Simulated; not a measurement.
SrTaNO2 (space group I4/mcm, No. 140). Coordinates: the end point of a relaxation with the program, DFT PBEsol, scalar-relativistic, plane waves, PAW.

```cif
data_structure
_symmetry_space_group_name_H-M 'P 1'
_symmetry_Int_Tables_number 1
_cell_length_a 5.5855
_cell_length_b 5.5855
_cell_length_c 8.1927
_cell_angle_alpha 90.000
_cell_angle_beta 90.000
_cell_angle_gamma 90.000
_cell_volume 255.60
loop_
_atom_site_label
_atom_site_type_symbol
_atom_site_fract_x
_atom_site_fract_y
_atom_site_fract_z
_atom_site_occupancy
Sr1 Sr 0.00000 0.50000 0.25000 1
Sr2 Sr 0.50000 0.00000 0.25000 1
Ta1 Ta 0.50000 0.50000 0.00000 1
Ta2 Ta 0.00000 0.00000 0.00000 1
N1 N 0.50000 0.50000 0.25000 1
N2 N 0.00000 0.00000 0.25000 1
O1 O 0.30190 0.80190 0.00000 1
O2 O 0.19810 0.30190 0.00000 1
O3 O 0.69810 0.19810 0.00000 1
O4 O 0.80190 0.69810 0.00000 1
Sr3 Sr 0.50000 0.00000 0.75000 1
Sr4 Sr 0.00000 0.50000 0.75000 1
Ta3 Ta 0.00000 0.00000 0.50000 1
Ta4 Ta 0.50000 0.50000 0.50000 1
N3 N 0.00000 0.00000 0.75000 1
N4 N 0.50000 0.50000 0.75000 1
O5 O 0.80190 0.30190 0.50000 1
O6 O 0.69810 0.80190 0.50000 1
O7 O 0.19810 0.69810 0.50000 1
O8 O 0.30190 0.19810 0.50000 1
```

Describe how the polyhedra about Ta are linked (bonds: N–Ta below 2.3 Å and O–Ta below 2.3 Å).

Ta: TaN2O4 octahedron, sharing corners with six neighbours.

They form a three-dimensional framework of corner-sharing octahedra.

Centre to centre across a shared corner: 3.95 to 4.10 Å.

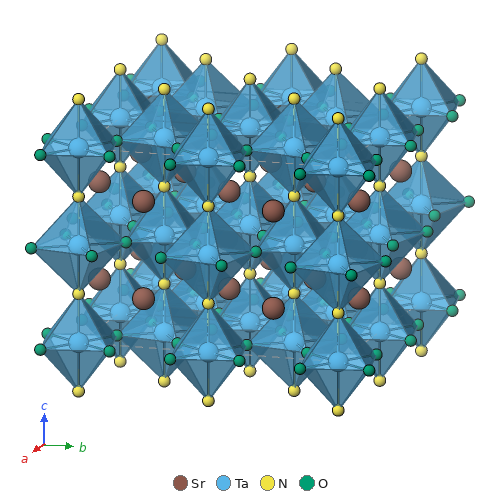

Polyhedra are drawn about Ta (bonds: N–Ta below 2.3 Å and O–Ta below 2.3 Å); other atoms are plain spheres.

Time and hardware: the PBEsol cell relaxation behind this (10 atoms in its input) took 89 s on 2 threads of Arm Neoverse V2, with a peak memory of 0.61 GiB. Command: `dft run input.yaml --threads 2 --pin off --max-ram 5120MiB --backend cpu --events-out ev --progress --plain --runs-dir out`. The host was shared, and the program was a development build.
